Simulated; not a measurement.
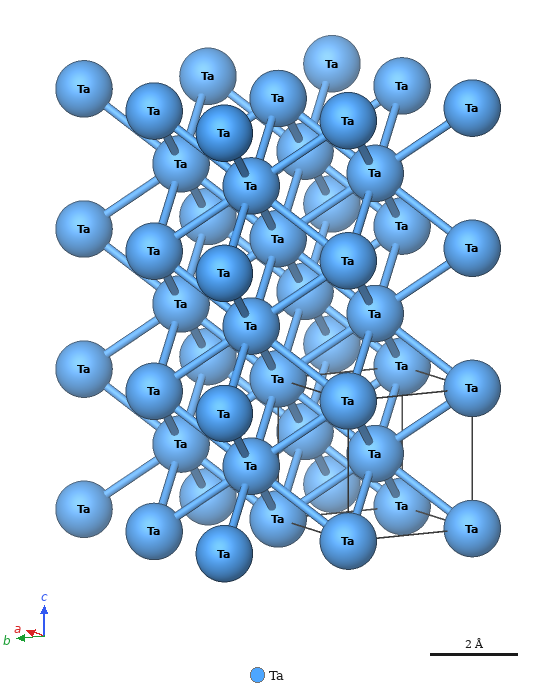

This is a crystal of Ta (set up in Im-3m). A ball-and-stick model of the cell of the calculation, repeated 2 × 2 × 3 with one cell outlined, seen from a free direction.

The calculation used DFT PBEsol, scalar-relativistic, plane waves, PAW. (plane-wave cutoff 420 eV; k-point mesh 16 × 16 × 16; occupations gaussian; smearing width 0.1 eV; no spin polarisation)

Now this is done to it. Biaxial strain in the a–b plane, +6.0 %, is applied. The c axis and the atoms are relaxed.

Input file:
```yaml
crystal:
  lattice:
    - [3.4773110121, 0.0, 0.0]
    - [0.0, 3.4773110121, 0.0]
    - [0.0, 0.0, 3.1623847317]
  atoms:
    - { symbol: Ta, position: [0.0, 0.0, 0.0] }
    - { symbol: Ta, position: [0.5, 0.5, 0.5] }
basis:
  ecutwfc: 420
kpoints:
  mp_grid: { grid: [16, 16, 16] }
hamiltonian:
  xc: pbesol
scf:
  occupations: { method: gaussian, width: 0.1 }
output:
  forces: true
  stress: true
  eigenvalues: true
relax:
  adjacent_minimum: "off"
  f_tol: 0.008
  max_steps: 40
  cell: { stress_tol: 0.015, fix: [a, b, gamma] }
```

Launched with:
```bash
dft run input.yaml --threads 1 --pin off --max-ram 2560MiB --backend cpu --events-out ev --progress --plain --runs-dir out
```

> What does the calculation give for the changed structure?

The volume changes by +4.0 %, with a = b 3.280 → 3.477 Å (+6.0 %), c 3.280 → 3.037 Å (−7.4 %). No atom moves by more than 0.005 Å relative to the cell. Among the bonded contacts that change: Ta–Ta 3.280 → 3.037 Å, Ta–Ta 2.841 → 2.890 Å. The space group (tolerance 0.01 Å) goes from Im-3m (No. 229) to I4/mmm (No. 139). The energy rises by 69.3 meV per atom. The pressure goes from 0.2 to −6.0 GPa. The principal stresses (compression positive) are 0.0 GPa along c and −8.9 GPa across it. It is metallic before and after.

Drawn alike, the variant:

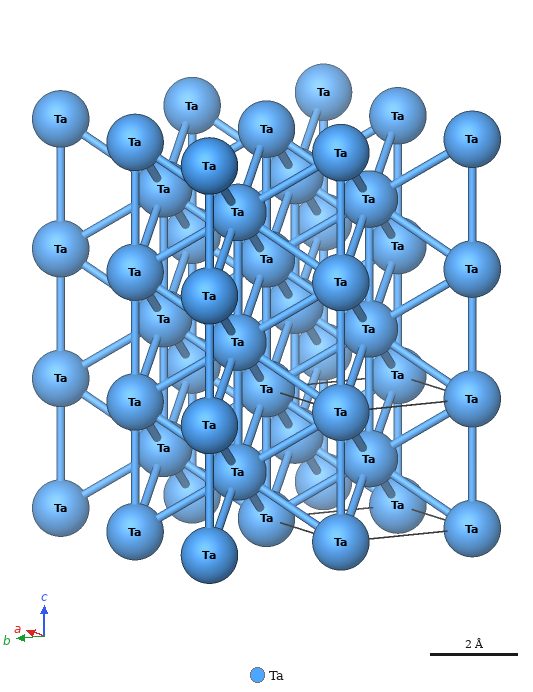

Wall times with 2 atoms in the input, where recorded: PBEsol single point, 3 s; PBEsol cell relaxation, 65 s. They ran on one thread of Intel Xeon Platinum 8488C (Sapphire Rapids). The times give a sense of scale, and aren't a controlled comparison. The hosts were shared, so the times are rough. The program was a development build.
